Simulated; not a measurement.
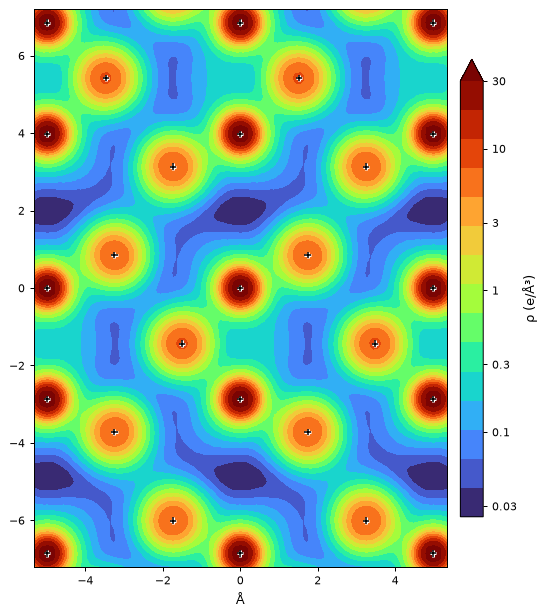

The valence electron density on a plane through atoms (crosses mark nuclei in the plane).

Method: DFT, PBE, plane waves, PAW.

Candidates:
A. HfSiO4, a = 6.78 Å, b = 6.78 Å, c = 5.87 Å, α = 90.00°, β = 90.00°, γ = 90.00°. Space group I4₁/amd; a cell that goes back to a database of computed crystals (as listed there, or changed since), not necessarily the ambient phase; started from the database structure prototype, which need not be the ambient phase; changed on purpose from its base cell (epitaxial xy strain +3.0%); not relaxed (largest force 0.3 eV/Å).
B. Ga2O3, a = 4.98 Å, b = 4.98 Å, c = 13.71 Å, α = 90.00°, β = 90.00°, γ = 120.00°. Space group R-3c; a cell that goes back to a database of computed crystals (as listed there, or changed since), not necessarily the ambient phase; started from the database structure prototype, which need not be the ambient phase; changed on purpose from its base cell (uniaxial z strain +2.0%); computed pressure about 5 GPa in this cell.

**Which candidate gave the map?**

Candidate B: Ga2O3 on the (100) plane of the conventional cell, which holds Ga and O. Ga–O (1.94 Å): ρ at the midpoint is about 0.68 e/Å³. Ga–O (2.09 Å): ρ at the midpoint is about 0.49 e/Å³.

Cost: of two timed runs behind this (PBE single point; inputs of 10 to 12 atoms), the shorter took 4.5 s of wall time and the longer 5.3 s, on 2 threads of AMD EPYC 7R13 (Zen 3), plus one NVIDIA H100 GPU for one of the runs. The hosts were shared, and the program was a development build.
